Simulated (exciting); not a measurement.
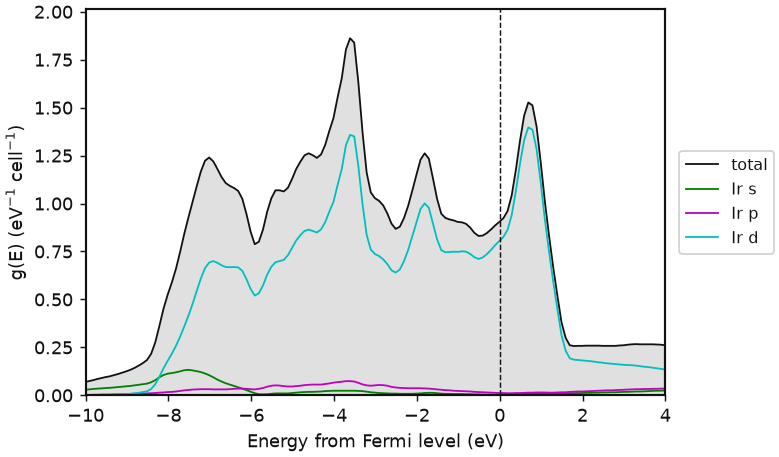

Density of states of fcc Ir, space group Fm-3m, 1 atom in the primitive cell (cubic a = 3.831 Å). Level of theory: LDA, all-electron LAPW+lo, shipped species files, valence relativity iora*, no spin polarisation, no spin-orbit coupling, 12×12×12 k mesh, Fermi-Dirac smearing of 0.05 eV; code exciting sodium. Energies are counted from the Fermi level. The partial curves are projected inside the muffin-tin spheres; the rest of the total lies in parts that aren't drawn and between the spheres.

It is a metal. The density of states at the Fermi level is about 0.91 per eV and cell (mean within 0.25 eV). By projected weight, the states within 0.3 eV of the Fermi level are Ir d almost alone (inside the spheres).

Spin-orbit coupling is left out, which matters for Ir.

The LDA band structure behind this needed 57 s of wall time on one thread of Arm Neoverse V2. Launch command: `OMP_NUM_THREADS=1 exciting_smp`. The host was shared, so the time is rough.
